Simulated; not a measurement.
System InAs (space group P6_3mc, No. 186); source of the atomic positions: coordinates from a relaxation with DFT PBE, scalar-relativistic, plane waves, PAW.

```
CELL_PARAMETERS angstrom
4.36514 0.00000 0.00000
-2.18257 3.78032 0.00000
0.00000 0.00000 7.17290
ATOMIC_POSITIONS crystal
In 0.66667 0.33333 0.50049
In 0.33333 0.66667 0.00049
As 0.66667 0.33333 0.87501
As 0.33333 0.66667 0.37501
```

Bonds are taken as As–In below 3 Å. Simplification: prune 0- and 1-connected atoms, fold 2-connected ones into links.

What net does this leave?

The result is a uninodal 4-connected, three-periodic net: In and As are 4-connected nodes. It is the lon net, known from lonsdaleite, wurtzite and tridymite. It is a single net, without interpenetration.

```
     node  links  point symbol  coordination sequence
In and As      4            6⁶          4 12 25 44 67
```

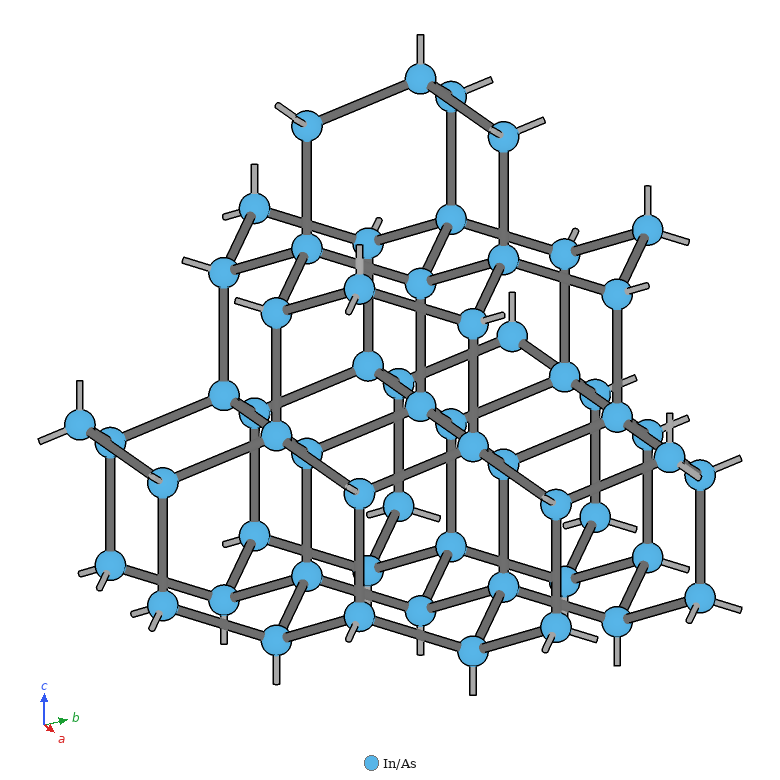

Nodes are coloured by topological kind. Edges to nodes outside the piece are drawn as stubs.

A run of the PBE cell relaxation behind this (4 atoms in its input) needed 85 s on one thread of Intel Xeon Platinum 8488C (Sapphire Rapids). The host was shared, so the time is rough. The program was a development build.
